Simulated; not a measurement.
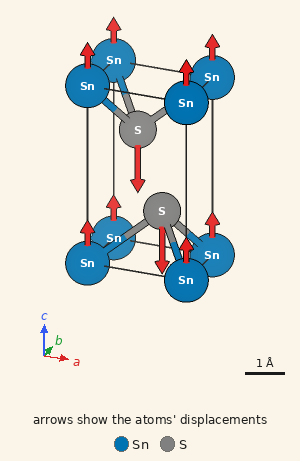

Lattice vibrations of solid SnS₂ relaxed at 35 GPa, space group P-3m1 (No. 164), at the zone centre. The optical levels lie at 272 (×2), 335 (×2), 366, 374 cm⁻¹. One mode is drawn. The red arrows give the relative displacements of the atoms. Style: ball-and-stick. Shown: the cell of the calculation, slightly off an axis.

Theory: DFT PBEsol, scalar-relativistic, plane waves, PAW. (plane-wave cutoff 420 eV; k-point mesh 12 × 12 × 8; occupations fermi dirac; smearing width 0.15 eV; target pressure 35 GPa; no spin polarisation)

The frequencies depend somewhat on the k-mesh and the smearing.

> Which of these frequencies is the drawn mode's?

The level at 374 cm⁻¹. This is the A₂u mode, the highest optical level, infrared-active by symmetry. The S sublattice moves against the Sn sublattice, along c; the kinetic energy is shared as S 65 %, Sn 35 %. The crystal is a metal, so free carriers screen the infrared response.

Run time: the PBEsol phonon run behind this took 2.7 min (wall time) on one thread of AMD EPYC 7R43 (Zen 3), with a peak memory of 1.1 GiB. The host was shared with other jobs. The program was a development build.
